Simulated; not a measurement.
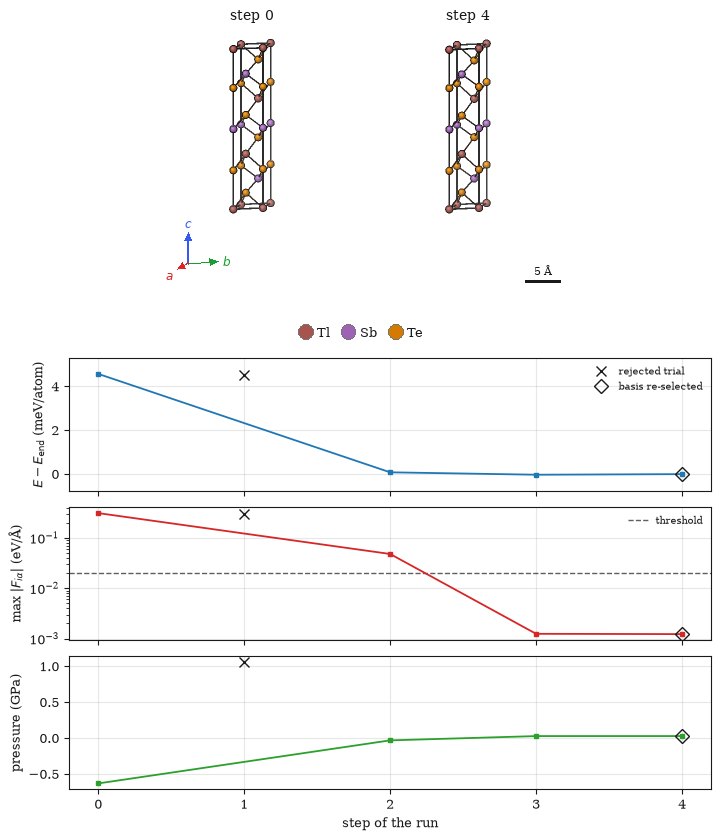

First and last geometry of a relaxation of crystalline TlSbTe2 (set up in R-3m), with the history of the run. A ball-and-stick model of the conventional cell (3 times the calculation's cell), seen slightly off an axis. Lengths and directions refer to the drawn axes.

Theory: DFT PBE+D3(BJ), scalar-relativistic, plane waves, PAW. (plane-wave cutoff 420 eV; k-point mesh 12 × 12 × 12; occupations gaussian; smearing width 0.1 eV; no spin polarisation; cell and atoms relaxed; force threshold 0.02 eV/Å; at most 70 steps)

Did the run converge, and what did it change?

It converged. The energy falls by 4.6 meV per atom in 2 accepted moves (4 points after the start). The largest force component goes from 0.31 to 0.0012 eV/Å. Pressure: −0.63 GPa at the start and 0.03 GPa at the end. The line search rejected the trial step at point 1 of the run, counted from 0. The SCF was repeated once at an unchanged geometry on a basis and grid sized afresh for the cell, which shifted the energy by less than 0.05 meV per atom at most. The largest moves relative to the cell, 0.053 Å, are those of Te atoms. Tl and Sb stay in place. Cell: a = b unchanged at 4.425 Å, c 23.303 → 23.202 Å (−0.4 %). Volume −0.4 %. Among the contacts that change: Sb–Te 3.113 → 3.079 Å, Te–Tl 3.310 → 3.338 Å. The space group stays R-3m (No. 166).

```json
{"step": "0", "E − E(0), meV/atom": "0.00", "largest force component, eV/Å": "0.3100", "pressure, GPa": "-0.63", "volume, Å³/atom": "32.930", "note": ""}
{"step": "1", "E − E(0), meV/atom": "-0.06", "largest force component, eV/Å": "0.2918", "pressure, GPa": "1.06", "volume, Å³/atom": "32.319", "note": "rejected"}
{"step": "2", "E − E(0), meV/atom": "-4.49", "largest force component, eV/Å": "0.0479", "pressure, GPa": "-0.03", "volume, Å³/atom": "32.766", "note": ""}
{"step": "3", "E − E(0), meV/atom": "-4.60", "largest force component, eV/Å": "0.0012", "pressure, GPa": "0.03", "volume, Å³/atom": "32.788", "note": ""}
{"step": "4", "E − E(0), meV/atom": "-4.58", "largest force component, eV/Å": "0.0012", "pressure, GPa": "0.03", "volume, Å³/atom": "32.788", "note": "same geometry, new basis"}
```

Time and hardware: the PBE+D3(BJ) cell relaxation behind this (4 atoms in its input) took 2.2 min on 2 threads of Arm Neoverse V2, with a peak memory of 0.89 GiB. Command: `dft run input.yaml --threads 2 --pin off --max-ram 5120MiB --backend cpu --events-out ev --progress --plain --runs-dir out`. The host was shared, and the program was a development build.
